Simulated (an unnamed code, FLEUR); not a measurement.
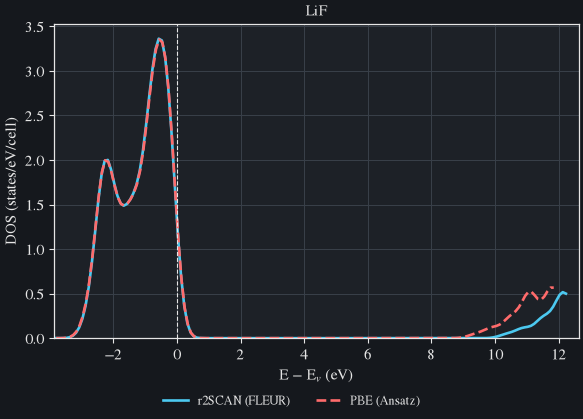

Total densities of states of rocksalt LiF, space group Fm-3m (No. 225), 2 atoms in the primitive cell (cubic a = 4.028 Å), by two methods on the same cell. The DOS curves are built from the levels of the k mesh with Gaussians 0.55 eV wide, which also blur the band edges; ripples of that width can come from the mesh. Each is counted from its own valence-band top.

Q: What changes from one method to the other?

A: r2SCAN (FLEUR) gives a gap of 10.06 eV and PBE (unnamed code) gives a gap of 9.09 eV.

Settings. r2SCAN (FLEUR): all-electron, no spin polarisation, no spin-orbit coupling, 11×11×11 k mesh, Fermi-Dirac smearing of 0.05 eV (FLEUR MaX-R8.1 (later development tree)). PBE (unnamed code): unnamed-code PAW, no spin polarisation, no spin-orbit coupling, 11×11×11 k mesh, 420 eV cutoff, Fermi-Dirac smearing of 0.05 eV (unnamed code).

Gaps are the smallest over all k points computed. The two runs differ in program as well. LDA, GGA and most meta-GGA functionals understate gaps. r2SCAN (FLEUR): the meta-GGA is that of a development version, with a GGA for the radial functions and cores and without core tails.

Wall time with 2 atoms in the input: PBE band structure in the unnamed code, 0.5 s on 2 threads of Intel Xeon 6975P-C (Granite Rapids). The hosts were shared, and the unnamed code was a development build.
